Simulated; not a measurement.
# Single-point calculation of FeP (part 1 of 2)

FeP (Pnma, 8 atoms in the cell), computed with DFT r2SCAN, scalar-relativistic, plane waves, PAW, spin-polarised.

The structure derives from an entry of the Crystallography Open Database. It belongs to a series of runs on one base structure; here: the database's cell and atoms. Figures and captions count atoms from 1; the log counts them from 0 in places.

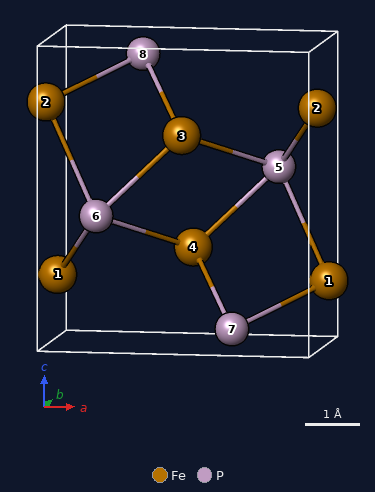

Figure 1. The input geometry (ball-and-stick view of the cell of the calculation, seen slightly off an axis; atoms are numbered from 1 in the order of the input). An atom can appear more than once, as a periodic image. Near neighbours in the periodic cell (some may lie outside the picture): Fe has 6 P at 2.26 to 2.35 Å; P has 6 Fe at 2.26 to 2.35 Å.

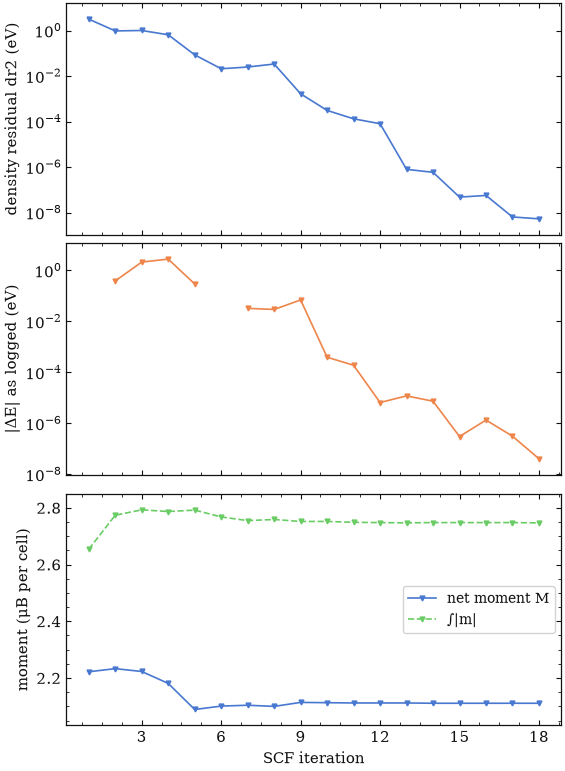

Figure 2. Convergence of the self-consistent field: density residual dr2, size of the energy change and magnetic moment against the SCF iteration. The residual falls almost steadily, with no more than small rises. The net moment goes from 2.2 to 2.1 μB per cell.

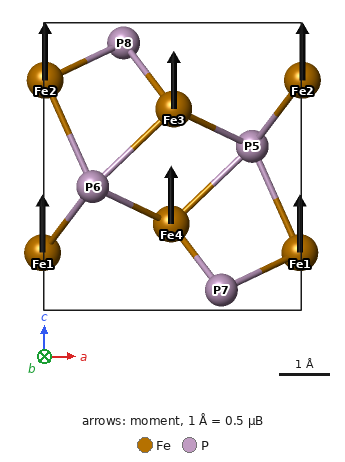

Figure 3. Magnetic moments of the sites as black arrows (ball-and-stick view of the cell of the calculation, along the b axis; atoms are numbered from 1 in the order of the input); small moments hardly show. The run is collinear, so the axis drawn is arbitrary. Site moments: all 4 Fe atoms (0.59 μB). They are counted near the atoms and needn't add up to the moment of the cell.

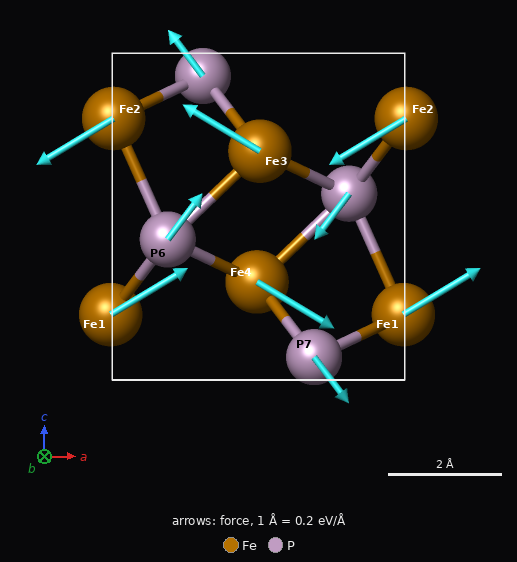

Figure 4. Forces on the atoms as teal arrows (ball-and-stick view of the cell of the calculation, along the b axis; atoms are numbered from 1 in the order of the input). The largest act on all 4 Fe atoms (0.32 eV/Å); all 4 P atoms (0.21 eV/Å). The geometry is not a stationary point of this energy.

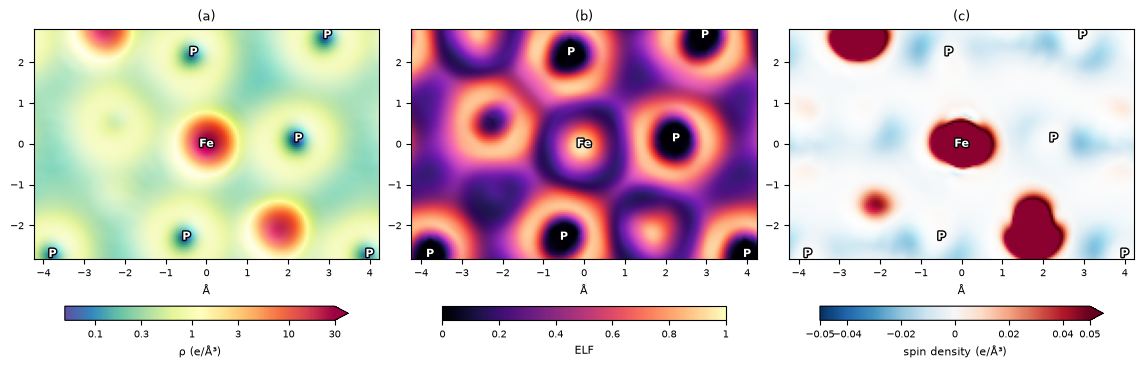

Figure 5. (a) valence pseudo-density; (b) ELF; (c) magnetisation density (up minus down) on the (111) plane of the conventional cell. Atoms in the plane: Fe and P. Fe–P (2.26 Å): the density is about 0.58 e/Å³ at the midpoint; the ELF is about 0.45 at the midpoint. Fe–P (2.34 Å): the density is about 0.51 e/Å³ at the midpoint; the ELF is about 0.50 at the midpoint. Away from the nuclei the density in this plane falls to 0.16 e/Å³ at its lowest. The strong features right at Fe lie inside the PAW spheres (semicore, d or f shells) and say nothing about bonding. The cell of the calculation (8 atoms) carries 2.1 μB net. The plotted fields are those of the smooth pseudo-waves, so they aren't physical inside the PAW spheres.

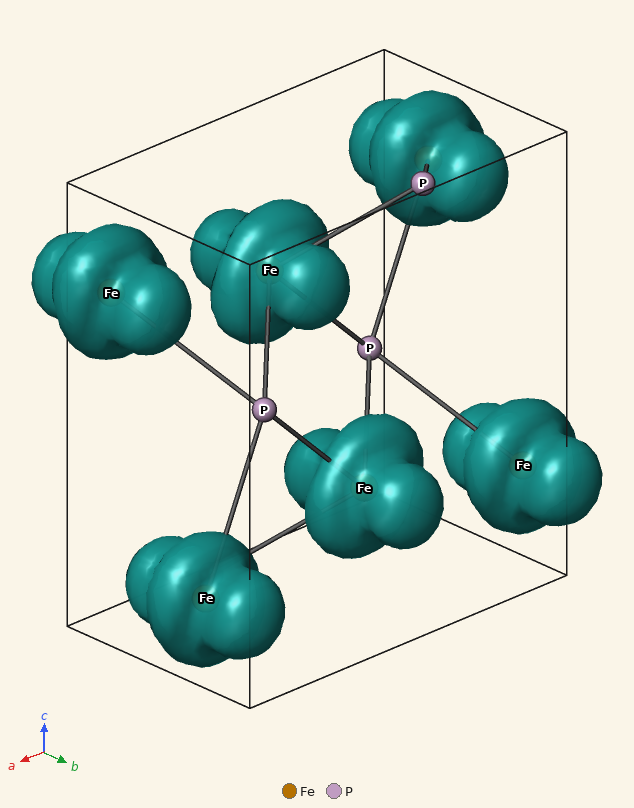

Figure 6. Isosurface of the magnetisation density (up minus down) at +0.04 e/Å³ (teal), seen at an oblique angle. Sticks mark near contacts. The outline is the cell set on symmetry axes. The cell of the calculation (8 atoms) carries 2.1 μB net.

The input and output of the run follow.

## Input
```yaml
crystal:
  lattice:
    - [5.187, 0.0, 0.0]
    - [0.0, 3.093, 0.0]
    - [0.0, 0.0, 5.793]
  atoms:
    - { symbol: Fe, position: [0.995, 0.75, 0.2], spin: 0.6 }
    - { symbol: Fe, position: [0.005, 0.25, 0.8], spin: 0.6 }
    - { symbol: Fe, position: [0.505, 0.25, 0.7], spin: 0.6 }
    - { symbol: Fe, position: [0.495, 0.75, 0.3], spin: 0.6 }
    - { symbol: P, position: [0.81, 0.75, 0.57] }
    - { symbol: P, position: [0.19, 0.25, 0.43] }
    - { symbol: P, position: [0.69, 0.25, 0.07] }
    - { symbol: P, position: [0.31, 0.75, 0.93] }
basis:
  ecutwfc: 500
kpoints:
  mp_grid: { grid: [8, 12, 6] }
hamiltonian:
  xc: r2scan
scf:
  occupations: { method: gaussian, width: 0.1 }
output:
  forces: true
  stress: true
  eigenvalues: true
  populations: true
  write_density: true
  write_potential: true
  elf: true
  volumetric_format: npy
magnetization:
  spin_polarized: true
```

Launch command:
```bash
dft run input.yaml --threads 2 --pin off --max-ram 5120MiB --backend cpu --events-out ev --progress --plain --runs-dir out
```

## The program's output
```
Engine: dft, x86_64-unknown-linux-gnu
Pseudopotentials: kind: paw
Pseudopotential: Fe, paw, valence charge 16, recommended cutoff 500 eV (meta_gga), Fe.paw
Pseudopotential: P, paw, valence charge 5, recommended cutoff 500 eV (meta_gga), P.paw
Functional definition: r2SCAN
  parameter k0 = 0.174
  parameter k1 = 0.065
  parameter a1 = 4.9479
  exchange = r2scan_x(k0 = k0, k1 = k1, a1 = a1)
  correlation = r2scan_c
Crystal: 8 atoms, lattice volume = 92.939 Å³
Basis set: ecut = 500 eV, 2349 PW (Γ), exchange–correlation on 160×96×180 points (64 copies of the dense FFT grid, shifted against one another)
Bands: 52, of which v1, the nominal top of the filled ones, is band 42 counted from 1 (41 counted from 0)
Symmetry: 8 space group operations
Space group: Pnma (ITA 62), of the structure as read, at distance tolerance 4.5e-5 Å
Magnetic group: BNS 62.441 (UNI 539), of the structure as read, at distance tolerance 4.5e-5 Å
k-points: 140 of 576
Non-local potential: Fe, projectors of the file, l = 0: 3, l = 1: 2, l = 2: 3, l = 3: 1
Non-local potential: P, projectors of the file, l = 0: 2, l = 1: 2, l = 2: 2
PAW form: soft (Blöchl's): semilocal exchange-correlation on the pseudo side does not see the compensation charge
PAW frozen core: Fe, regenerated for the run's functional (the file was generated under x = pbe(κ = 0.804, μ = 0.2195149727645171), c = pbe(β = 0.06672455060314922))
PAW frozen core: P, regenerated for the run's functional (the file was generated under x = pbe(κ = 0.804, μ = 0.2195149727645171), c = pbe(β = 0.06672455060314922))
PAW one-centre angular grid: Fe, 590 points (default); XC on 160 Gauss nodes
PAW one-centre angular grid: P, 302 points (default); XC on 160 Gauss nodes
Initial density: superposition of atomic densities (chi_scale 0.1, normalization cell)
Starting moments: Σ|m| = 2.4 μB on 4 of 8 sites
Initial wavefunctions: pseudopotential atomic-orbital guess
Functional: x = r2scan, c = r2scan; τ floored in thin density (d = 2e-4 eV/Å³)
```

Cost: the r2SCAN single point behind this (8 atoms in its input) took 2.9 min on 2 threads of virtual AMD Turin (Zen 5), with a peak memory of 1.5 GiB. The host was shared, so the time is rough. The program was a development build.
